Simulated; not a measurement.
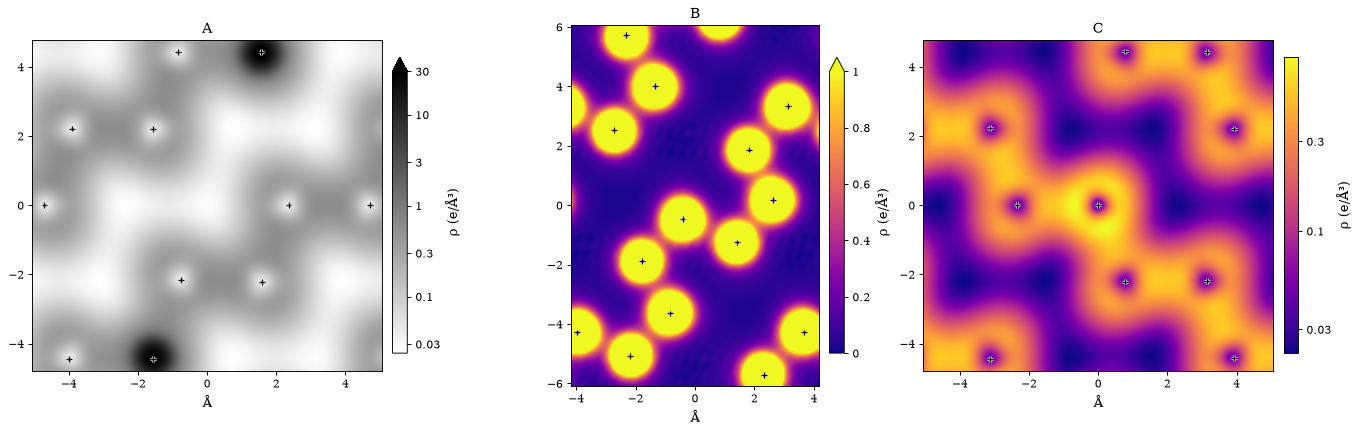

The valence pseudo-density of 3 systems, each on a plane through atoms (crosses mark nuclei in the plane).

Method: DFT PBEsol, scalar-relativistic, plane waves, PAW.

System 1: Si31P (cell charge +1, with a compensating background) (cell with a defect), the (100) plane of the calculation cell. 

```
P Si
1.0
    -5.43383   -5.43383    5.43383
     5.43383    5.43383    5.43383
    -5.43383    5.43383   -5.43383
P Si
1 31
Direct
  0.00000 0.25000 0.00000
  0.25104 0.25000 0.75233
  0.00000 0.50104 0.75233
  0.50000 0.25000 0.50000
  0.24767 0.49767 0.49871
  0.00000 0.75000 0.50000
  0.75233 0.25000 0.25104
  0.49871 0.49767 0.24767
  0.24767 0.74871 0.24767
  0.00000 0.00233 0.25104
  0.75233 0.50104 0.00000
  0.50000 0.75000 0.00000
  0.25104 0.00233 0.00000
  0.74896 0.75129 0.74896
  0.50129 0.99896 0.74896
  0.74896 0.99896 0.50129
  0.00000 0.00135 0.00000
  0.25142 0.00022 0.75022
  0.00000 0.25000 0.75135
  0.49880 0.99858 0.49880
  0.24978 0.25000 0.50120
  0.00000 0.49978 0.50120
  0.75022 0.00022 0.25142
  0.50120 0.25000 0.24978
  0.24865 0.49865 0.24865
  0.00000 0.75120 0.24978
  0.75135 0.25000 0.00000
  0.50120 0.49978 0.00000
  0.24978 0.75120 0.00000
  0.75022 0.50142 0.75022
  0.49880 0.74880 0.74858
  0.74858 0.74880 0.49880
```

System 2: Si31As (cell with a defect), the (11̄0) plane of the calculation cell. Spin-polarised.

```
As Si
1.0
    -5.43383   -5.43383    5.43383
     5.43383    5.43383    5.43383
    -5.43383    5.43383   -5.43383
As Si
1 31
Direct
  0.00000 0.25000 0.00000
  0.25215 0.25000 0.75096
  0.00000 0.50215 0.75096
  0.50000 0.25000 0.50000
  0.24904 0.49904 0.50119
  0.00000 0.75000 0.50000
  0.75096 0.25000 0.25215
  0.50119 0.49904 0.24904
  0.24904 0.75119 0.24904
  0.00000 0.00096 0.25215
  0.75096 0.50215 0.00000
  0.50000 0.75000 0.00000
  0.25215 0.00096 0.00000
  0.74785 0.74881 0.74785
  0.49881 0.99785 0.74785
  0.74785 0.99785 0.49881
  0.00000 0.99301 0.00000
  0.25012 0.99970 0.74970
  0.00000 0.25000 0.74301
  0.49958 0.99988 0.49958
  0.25030 0.25000 0.50042
  0.00000 0.50030 0.50042
  0.74970 0.99970 0.25012
  0.50042 0.25000 0.25030
  0.25699 0.50699 0.25699
  0.00000 0.75042 0.25030
  0.74301 0.25000 0.00000
  0.50042 0.50030 0.00000
  0.25030 0.75042 0.00000
  0.74970 0.50012 0.74970
  0.49958 0.74958 0.74988
  0.74988 0.74958 0.49958
```

System 3: Zn17O18 (cell charge −2, with a compensating background) (cell with a defect), the (11̄0) plane of the calculation cell. The program warned that a starting moment wasn't kept; spin-polarised, but the moments vanished.

```
Zn O
1.0
    -4.84578    2.79771    5.21394
     0.00000   -5.59542    5.21394
     4.84578    2.79771    5.21394
Zn O
17 18
Direct
  0.71752 0.39448 0.38722
  0.06037 0.72135 0.71756
  0.06034 0.05164 0.38728
  0.38730 0.39448 0.71750
  0.71755 0.72130 0.06039
  0.71833 0.05241 0.71832
  0.05222 0.38623 0.05215
  0.38729 0.05162 0.06036
  0.44325 0.44946 0.11537
  0.77740 0.11139 0.11221
  0.11543 0.44949 0.44318
  0.11543 0.77726 0.11540
  0.44357 0.10892 0.44354
  0.77739 0.44629 0.77731
  0.77482 0.77764 0.44356
  0.11227 0.11141 0.77734
  0.44361 0.77766 0.77481
  0.53159 0.86569 0.53157
  0.84886 0.51506 0.51460
  0.18101 0.84870 0.84884
  0.18100 0.18293 0.51462
  0.51467 0.51506 0.84883
  0.84887 0.84869 0.18098
  0.84756 0.18160 0.84752
  0.17821 0.51226 0.17817
  0.51467 0.18293 0.18097
  0.58317 0.55983 0.22573
  0.90288 0.23701 0.23866
  0.22563 0.55973 0.58332
  0.22560 0.91747 0.22561
  0.57151 0.24120 0.57147
  0.90289 0.57275 0.90290
  0.90712 0.90556 0.57148
  0.23873 0.23698 0.90286
  0.57151 0.90556 0.90713
```

Question: Match each panel to its system.

Answer: Panel A is system 2, Si31As: the plane holds As and Si. Si–Si (2.35 Å): ρ at the midpoint is about 0.57 e/Å³. Panel B is system 3, Zn17O18: the plane holds Zn and O. Zn–O (1.88 Å): the density is about 0.74 e/Å³ at the midpoint. Panel C is system 1, Si31P: the plane holds P and Si. Si–P (2.34 Å): ρ at the midpoint is about 0.59 e/Å³.

Timing: 3 timed runs behind this (PBEsol relaxation; inputs of 32 to 35 atoms) took 5.9 to 70 s of wall time each, on 8 threads of AMD EPYC 7B13 (Zen 3). Launch command: `dft run input.yaml --threads 8 --pin off --max-ram 16384MiB --backend cpu --events-out ev --progress --plain --runs-dir out`. The hosts were shared with other jobs. The program was a development build.
